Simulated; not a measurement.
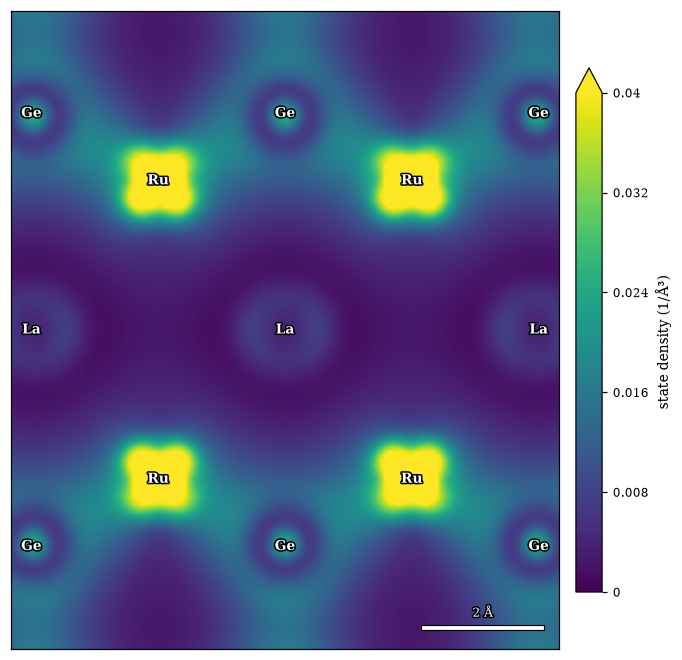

LaGe₂Ru₂. Density of the Kohn–Sham states from −5.2 to −3.5 eV about the Fermi level (the lower third of the occupied valence band), scaled to one electron a cell: a map on the (010) plane of the conventional cell.

Space group I4/mmm; the calculation finds a residual pressure of about 2 GPa at this fixed cell. The cell comes from a database of computed structures, not from a measurement.

Theory: DFT PBE, scalar-relativistic, plane waves, PAW.

In a PAW calculation such maps are meaningful between the atoms, not at the nuclei.

Q: What is the character of these states?

A: Projected on a minimal set of atomic orbitals (Löwdin), they are Ru 4d (45 %) and Ge 4p (40 %).
In space (atomic cells sized by Bader volumes) the density divides as Ru about 55 %, Ge about 35 % and La about 10 %.

Timing: of two timed runs behind this (inputs of 5 atoms), the shorter took 19 s of wall time and the longer 49 s, on 2 threads of Arm Neoverse N1. The hosts were shared, and the program was a development build.
